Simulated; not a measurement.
Run report: W₁₆S, geometry relaxation (part 2 of 2)

The same run, continued: W₁₆S (slab, 17 atoms in the cell); DFT PBE, scalar-relativistic, plane waves, PAW, PAW set soft_1, no spin polarisation; cutoff 420 eV, 4×4×1 k-mesh, Gaussian smearing of 0.1 eV. The structure derives from an entry of the Crystallography Open Database. The input holds or restrains some coordinates.

Geometry of the input (Å; fractional positions):
```
6.3674  0.0000  0.0000
0.0000  6.3674  0.0000
0.0000  0.0000  20.1426
W  0.2500  0.2500  0.1986
W  0.2500  0.7500  0.1986
W  0.7500  0.2500  0.1986
W  0.7500  0.7500  0.1986
W  0.0000  0.0000  0.2776
W  0.0000  0.5000  0.2776
W  0.5000  0.0000  0.2776
W  0.5000  0.5000  0.2776
W  0.2500  0.2500  0.3599
W  0.2500  0.7500  0.3599
W  0.7500  0.2500  0.3599
W  0.7500  0.7500  0.3599
W  0.0000  0.0000  0.4291
W  0.0000  0.5000  0.4291
W  0.5000  0.0000  0.4291
W  0.5000  0.5000  0.4291
S  0.0000  0.1875  0.5235
```

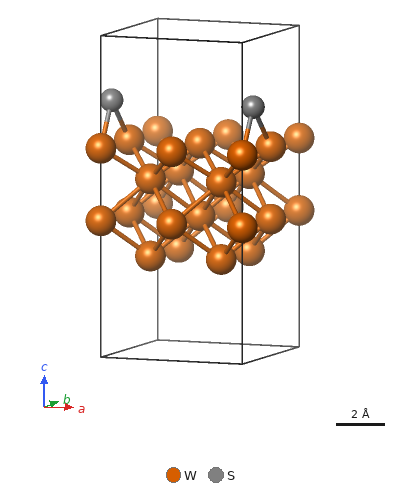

Figure 1. The geometry at step 2 of the log (ball-and-stick view of the cell of the calculation, with the vacuum cut short, seen slightly off an axis).

**Output, continued**
```
  k-point 0: bands = ["-69.6237", "-69.5652", "-69.5567", "-69.5499", "-69.5469", "-69.5429", "-69.5332", "-69.5167", "-69.4851", "-69.4754", "-69.4712", "-69.4625", "-69.4525", "-69.4404", "-69.4299", "-69.3667", "-34.3880", "-34.3778", "-34.3776", "-34.3726", "-34.3255", "-34.3238", "-34.0700", "-34.0665", "-34.0505", "-34.0320", "-34.0319", "-34.0249", "-34.0241", "-34.0163", "-33.9779", "-33.9762", "-33.8606", "-33.8577", "-33.7889", "-33.7860", "-33.7484", "-33.6787", "-33.6713", "-33.6652", "-33.6632", "-33.6287", "-33.6239", "-33.6108", "-33.6080", "-33.5601", "-33.5589", "-33.5483", "-33.5432", "-33.5357", "-33.5332", "-33.5108", "-33.5074", "-33.4244", "-33.4240", "-33.3675", "-33.3058", "-33.3005", "-33.2524", "-33.2461", "-33.2282", "-33.2213", "-33.2040", "-33.2004", "-8.3249", "-4.0260", "-1.6881", "-1.2711", "-1.2689", "-1.1327", "-1.1080", "-0.8365", "-0.8115", "-0.6570", "-0.3785", "-0.1501", "-0.0947", "0.3272", "0.3298", "0.3341", "0.7440", "0.7937", "0.8934", "1.1428", "1.1438", "1.3245", "1.5415", "1.5658", "1.6477", "1.6627", "1.7165", "1.7469", "1.8464", "1.8729", "1.9469", "2.2615", "2.3938", "2.5106", "2.9567", "3.0945", "3.4410", "3.4463", "3.4473", "3.4630", "3.5694", "3.6052", "3.6611", "3.6729", "3.9136", "3.9211", "3.9821", "4.0101", "4.0993", "4.1867", "4.4665", "4.5658", "4.6145", "4.9060", "5.0435", "5.1751", "5.1854", "5.3914", "5.4074", "5.7211", "5.7402", "5.8661", "6.0158", "6.0361", "6.1012", "6.2103", "6.3612", "6.5583", "6.7369", "6.7676", "6.8221", "6.8742", "6.9405", "6.9490"]
  k-point 1: bands = ["-69.6170", "-69.5776", "-69.5513", "-69.5491", "-69.5463", "-69.5396", "-69.5338", "-69.5168", "-69.4943", "-69.4840", "-69.4752", "-69.4557", "-69.4481", "-69.4407", "-69.4174", "-69.3723", "-34.3622", "-34.3578", "-34.3447", "-34.3314", "-34.2930", "-34.2834", "-34.1529", "-34.1003", "-34.0758", "-34.0711", "-34.0613", "-34.0183", "-34.0031", "-33.9934", "-33.9696", "-33.9585", "-33.9066", "-33.8337", "-33.8280", "-33.7811", "-33.7629", "-33.7393", "-33.7051", "-33.7030", "-33.6957", "-33.6633", "-33.6244", "-33.6072", "-33.6060", "-33.5976", "-33.5185", "-33.5182", "-33.5034", "-33.4969", "-33.4750", "-33.4648", "-33.4582", "-33.4475", "-33.4271", "-33.3330", "-33.3181", "-33.2894", "-33.2644", "-33.2510", "-33.2495", "-33.2284", "-33.2249", "-33.2068", "-8.3163", "-3.7039", "-1.7855", "-1.4940", "-1.0194", "-0.9324", "-0.8117", "-0.6717", "-0.5938", "-0.4999", "-0.3034", "-0.1603", "0.0068", "0.3116", "0.3482", "0.4676", "0.6553", "0.7450", "0.9326", "1.0163", "1.0808", "1.3588", "1.4147", "1.5316", "1.5717", "1.6357", "1.6982", "1.7987", "1.8725", "1.9139", "1.9963", "2.0148", "2.3892", "2.7583", "2.8174", "2.8642", "2.9291", "3.0383", "3.2445", "3.5230", "3.5864", "3.5998", "3.7039", "3.7209", "3.7585", "3.8524", "3.9775", "4.1205", "4.2043", "4.2896", "4.3139", "4.3454", "4.3952", "4.5368", "4.7787", "4.7846", "5.0681", "5.2230", "5.2767", "5.6429", "5.7292", "5.7599", "5.8367", "5.9438", "6.0577", "6.0715", "6.1424", "6.2294", "6.2335", "6.3307", "6.3354", "6.4623", "6.7072", "6.7298"]
  k-point 2: bands = ["-69.6016", "-69.5967", "-69.5500", "-69.5457", "-69.5394", "-69.5374", "-69.5345", "-69.5263", "-69.5015", "-69.4856", "-69.4749", "-69.4544", "-69.4472", "-69.4410", "-69.4004", "-69.3825", "-34.3339", "-34.3309", "-34.2693", "-34.2650", "-34.2352", "-34.2273", "-34.1940", "-34.1788", "-34.1663", "-34.1631", "-34.0604", "-34.0565", "-34.0002", "-33.9925", "-33.9266", "-33.9170", "-33.9136", "-33.8951", "-33.7941", "-33.7928", "-33.7745", "-33.7280", "-33.7248", "-33.7211", "-33.7056", "-33.7005", "-33.6867", "-33.6722", "-33.5963", "-33.5913", "-33.5136", "-33.5004", "-33.4718", "-33.4661", "-33.4538", "-33.4458", "-33.4030", "-33.3920", "-33.3515", "-33.3423", "-33.3331", "-33.3090", "-33.2963", "-33.2684", "-33.2637", "-33.2620", "-33.2231", "-33.2032", "-8.3078", "-2.8605", "-2.8084", "-1.1761", "-1.0990", "-0.4059", "-0.3723", "-0.2950", "-0.2763", "-0.2744", "-0.2601", "0.0769", "0.1407", "0.2299", "0.2852", "0.3425", "0.4695", "0.5344", "0.5683", "0.6823", "1.1287", "1.1768", "1.3076", "1.5204", "1.5636", "1.9067", "1.9551", "1.9569", "2.0356", "2.0906", "2.1610", "2.1770", "2.3394", "2.4001", "2.5007", "2.5272", "2.8174", "2.9275", "3.0455", "3.1351", "3.1817", "3.4267", "3.4665", "3.4762", "3.6689", "3.7513", "4.0149", "4.0210", "4.0542", "4.0814", "4.0868", "4.1696", "4.1834", "4.8211", "4.9038", "5.0005", "5.0194", "5.0636", "5.1806", "5.2746", "5.4096", "5.5306", "5.5987", "5.7322", "5.9105", "5.9736", "6.0269", "6.0385", "6.2931", "6.4941", "6.5391", "6.5518", "6.5563", "6.6113"]
  k-point 8: bands = ["-69.5914", "-69.5886", "-69.5719", "-69.5595", "-69.5333", "-69.5271", "-69.5265", "-69.5151", "-69.5045", "-69.5001", "-69.4825", "-69.4797", "-69.4262", "-69.4174", "-69.4051", "-69.3901", "-34.2258", "-34.2157", "-34.2140", "-34.2132", "-34.2041", "-34.2010", "-34.1935", "-34.1934", "-34.1257", "-34.1222", "-34.1133", "-34.1069", "-34.0100", "-34.0072", "-34.0036", "-33.9998", "-33.9240", "-33.9169", "-33.9127", "-33.9100", "-33.7941", "-33.7894", "-33.7792", "-33.7715", "-33.6698", "-33.6596", "-33.6497", "-33.6472", "-33.5127", "-33.5092", "-33.5067", "-33.5003", "-33.4890", "-33.4838", "-33.4753", "-33.4742", "-33.4020", "-33.3946", "-33.3819", "-33.3659", "-33.3058", "-33.2938", "-33.2911", "-33.2865", "-33.2373", "-33.2213", "-33.2111", "-33.2092", "-8.3043", "-1.8427", "-1.7910", "-1.7743", "-1.7539", "-0.2173", "-0.1057", "0.0162", "0.0410", "0.2752", "0.3389", "0.5158", "0.7111", "0.7263", "0.7437", "0.7465", "0.7784", "0.9255", "0.9377", "0.9379", "0.9621", "1.1124", "1.2751", "1.3840", "1.5187", "1.5240", "1.5290", "1.5620", "1.5646", "1.6376", "1.8055", "1.8288", "1.8312", "1.8468", "2.1490", "2.2082", "2.3525", "2.3538", "2.3622", "2.4316", "2.7408", "2.7741", "2.8133", "3.1325", "3.4476", "3.4682", "3.4968", "3.5323", "4.0477", "4.1092", "4.1547", "4.1760", "4.1934", "4.2091", "4.2570", "4.4817", "4.6374", "4.8371", "4.9236", "5.2052", "5.3593", "5.5890", "5.6426", "5.7309", "5.7478", "5.8478", "6.3205", "6.5789", "6.6885", "6.6904", "6.7047", "6.7166", "6.7181", "6.7730"]
--- Relaxed structure (3 steps of the walk, 3 accepted, 0 SCFs on fresh bases) ---
  F+E_penalty+E_count = -167057.97011920 eV   max|allowed force component| = 1.800e-2 eV/Å
  atoms:
    - { symbol: W, position: [0.25, 0.25, 0.1985843164] }
    - { symbol: W, position: [0.25, 0.7499999999999999, 0.1985843164] }
    - { symbol: W, position: [0.7499999999999999, 0.25, 0.1985843164] }
    - { symbol: W, position: [0.7499999999999999, 0.7499999999999999, 0.1985843164] }
    - { symbol: W, position: [0.0, 0.0, 0.2776134068] }
    - { symbol: W, position: [0.0, 0.5, 0.2776134068] }
    - { symbol: W, position: [0.5, 0.0, 0.2776134068] }
    - { symbol: W, position: [0.5, 0.5, 0.2776134068] }
    - { symbol: W, position: [0.25, 0.25, 0.3599451808] }
    - { symbol: W, position: [0.25, 0.7499999999999999, 0.3599451808] }
    - { symbol: W, position: [0.7499999999999999, 0.25, 0.3599451808] }
    - { symbol: W, position: [0.7499999999999999, 0.7499999999999999, 0.3599451808] }
    - { symbol: W, position: [0.0, 0.0, 0.4290700903] }
    - { symbol: W, position: [0.0, 0.5, 0.4290700903] }
    - { symbol: W, position: [0.5, 0.0, 0.4290700903] }
    - { symbol: W, position: [0.5, 0.5, 0.4290700903] }
    - { symbol: S, position: [0.0, 0.18749999999999997, 0.5229845135912965] }
```

**Trajectory as extended XYZ (Å, eV, eV/Å), 3 frames, from step=1 to step=3**
```
17
Lattice="6.3674 0.0000 0.0000 0.0000 6.3674 0.0000 0.0000 0.0000 20.1426" Properties=species:S:1:pos:R:3:forces:R:3 step=1 energy=-167057.96963
W     1.5918    1.5918    4.0000    0.0138   0.0052   2.1333
W     1.5918    4.7755    4.0000    0.0635  -0.0248   2.1057
W     4.7755    1.5918    4.0000   -0.0138   0.0052   2.1333
W     4.7755    4.7755    4.0000   -0.0635  -0.0248   2.1057
W     0.0000    0.0000    5.5918    0.0000  -0.0184  -2.1688
W     0.0000    3.1837    5.5918    0.0000   0.0163  -2.0441
W     3.1837    0.0000    5.5918    0.0000  -0.0204  -2.1048
W     3.1837    3.1837    5.5918    0.0000   0.0590  -2.3538
W     1.5918    1.5918    7.2502    0.5265   0.2523  -0.6955
W     1.5918    4.7755    7.2502    0.8021  -0.3761  -0.3155
W     4.7755    1.5918    7.2502   -0.5265   0.2523  -0.6955
W     4.7755    4.7755    7.2502   -0.8021  -0.3761  -0.3155
W     0.0000    0.0000    8.6426    0.0000   0.1060   1.4838
W     0.0000    3.1837    8.6426    0.0000  -0.6265   1.3457
W     3.1837    0.0000    8.6426    0.0000  -0.0573  -0.2618
W     3.1837    3.1837    8.6426    0.0000  -0.0687  -0.2328
S     0.0000    1.1939   10.5437    0.0000   0.8968  -0.1191
17
Lattice="6.3674 0.0000 0.0000 0.0000 6.3674 0.0000 0.0000 0.0000 20.1426" Properties=species:S:1:pos:R:3:forces:R:3 step=2 energy=-167057.97012
W     1.5918    1.5918    4.0000    0.0135   0.0051   2.1343
W     1.5918    4.7755    4.0000    0.0643  -0.0250   2.1069
W     4.7755    1.5918    4.0000   -0.0135   0.0051   2.1343
W     4.7755    4.7755    4.0000   -0.0643  -0.0250   2.1069
W     0.0000    0.0000    5.5918    0.0000  -0.0191  -2.1698
W     0.0000    3.1837    5.5918    0.0000   0.0167  -2.0455
W     3.1837    0.0000    5.5918    0.0000  -0.0206  -2.1047
W     3.1837    3.1837    5.5918    0.0000   0.0596  -2.3548
W     1.5918    1.5918    7.2502    0.5326   0.2536  -0.6997
W     1.5918    4.7755    7.2502    0.8073  -0.3787  -0.3177
W     4.7755    1.5918    7.2502   -0.5326   0.2536  -0.6997
W     4.7755    4.7755    7.2502   -0.8073  -0.3787  -0.3177
W     0.0000    0.0000    8.6426    0.0000   0.0443   1.3782
W     0.0000    3.1837    8.6426    0.0000  -0.6237   1.3346
W     3.1837    0.0000    8.6426    0.0000  -0.0597  -0.2658
W     3.1837    3.1837    8.6426    0.0000  -0.0682  -0.2368
S     0.0000    1.1939   10.5343    0.0000   0.9609   0.0177
17
Lattice="6.3674 0.0000 0.0000 0.0000 6.3674 0.0000 0.0000 0.0000 20.1426" Properties=species:S:1:pos:R:3:forces:R:3 step=3 energy=-167057.97012
W     1.5918    1.5918    4.0000    0.0134   0.0050   2.1342
W     1.5918    4.7755    4.0000    0.0642  -0.0250   2.1069
W     4.7755    1.5918    4.0000   -0.0134   0.0050   2.1342
W     4.7755    4.7755    4.0000   -0.0642  -0.0250   2.1069
W     0.0000    0.0000    5.5918    0.0000  -0.0192  -2.1699
W     0.0000    3.1837    5.5918    0.0000   0.0167  -2.0455
W     3.1837    0.0000    5.5918    0.0000  -0.0208  -2.1047
W     3.1837    3.1837    5.5918    0.0000   0.0597  -2.3546
W     1.5918    1.5918    7.2502    0.5327   0.2536  -0.6998
W     1.5918    4.7755    7.2502    0.8074  -0.3787  -0.3178
W     4.7755    1.5918    7.2502   -0.5327   0.2536  -0.6998
W     4.7755    4.7755    7.2502   -0.8074  -0.3787  -0.3178
W     0.0000    0.0000    8.6426    0.0000   0.0441   1.3780
W     0.0000    3.1837    8.6426    0.0000  -0.6237   1.3346
W     3.1837    0.0000    8.6426    0.0000  -0.0597  -0.2658
W     3.1837    3.1837    8.6426    0.0000  -0.0682  -0.2369
S     0.0000    1.1939   10.5343    0.0000   0.9611   0.0180
```

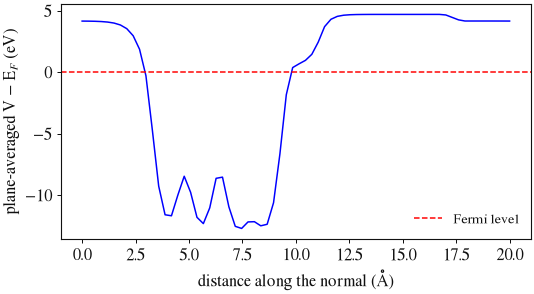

Figure 2. Plane average of the electrostatic potential energy of an electron across the cell, from the Fermi level. The vacuum level lies 4.69 eV above the Fermi level on the upper side and 4.16 eV on the lower.

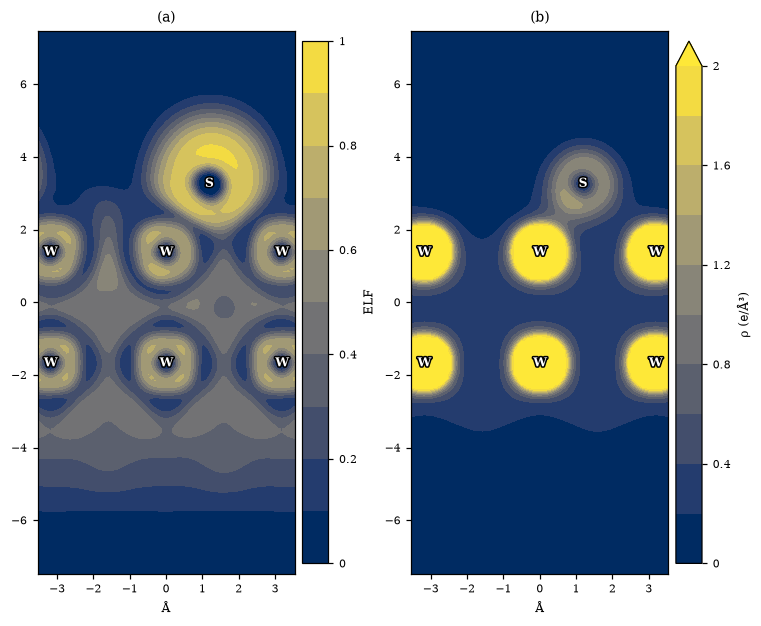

Figure 3. (a) electron localisation function; (b) valence electron density on the (100) plane of the calculation cell, a cut from vacuum to vacuum. The section cuts through W and S sites. W–S (2.24 Å): the density is about 0.86 e/Å³ at the midpoint; the ELF is about 0.45 at the midpoint. The density dies away to nearly zero in the vacuum. The strong features right at W lie inside the PAW spheres (semicore, d or f shells) and say nothing about bonding. In a PAW calculation such maps are meaningful between the atoms, not at the nuclei.

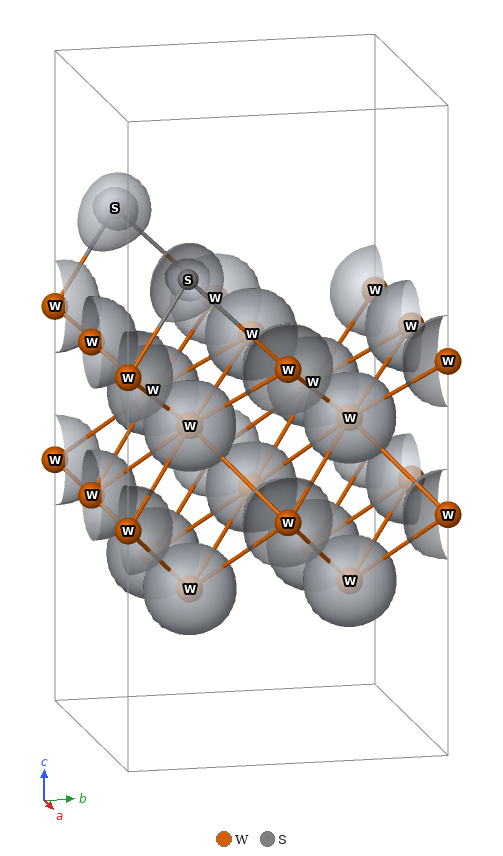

Figure 4. Isosurface of the valence electron density at 1 e/Å³ (grey), seen slightly off an axis. Sticks mark near contacts. At this value the density breaks into separate islands; it holds about 60 % of the electrons treated as valence (semicore included). It is pinched off along the W–S (2.24 Å), W–W (2.65 Å) and W–W (2.76 Å) contacts. On the grid the lowest density along these lines, outside the cores, is 0.86 e/Å³ (W–S, 2.24 Å), 0.51 e/Å³ (W–W, 2.65 Å) and 0.43 e/Å³ (W–W, 2.76 Å).

**Key numbers**

| quantity | value |
| --- | --- |
| outcome | converged under the restraints of the input |
| electrons treated | 230 |
| free energy | −167057.9701 eV |
| work function, top face | 4.69 eV |
| work function, bottom face | 4.16 eV |
| Fermi energy | 4.211 eV |
| gap on the k-point mesh | none (metallic) |
| final volume | 816.66 Å³ |
| work function (upper face) | 4.69 eV |
| largest force (length of the vector) at the end, held atoms and coordinates included | 2.355 eV/Å |
| wall time | 66 s (CPU time 4.2 min) |
| peak memory | 2.6 GiB |

**Notes**

Warnings of the run: the exchange-correlation potential is rough where the density is thin. Spin–orbit coupling is left out, which matters for W.

Hardware used: 4 threads of Intel Xeon Platinum 8259CL (Skylake/Cascade Lake). The host was shared with other jobs. The program was a development build.
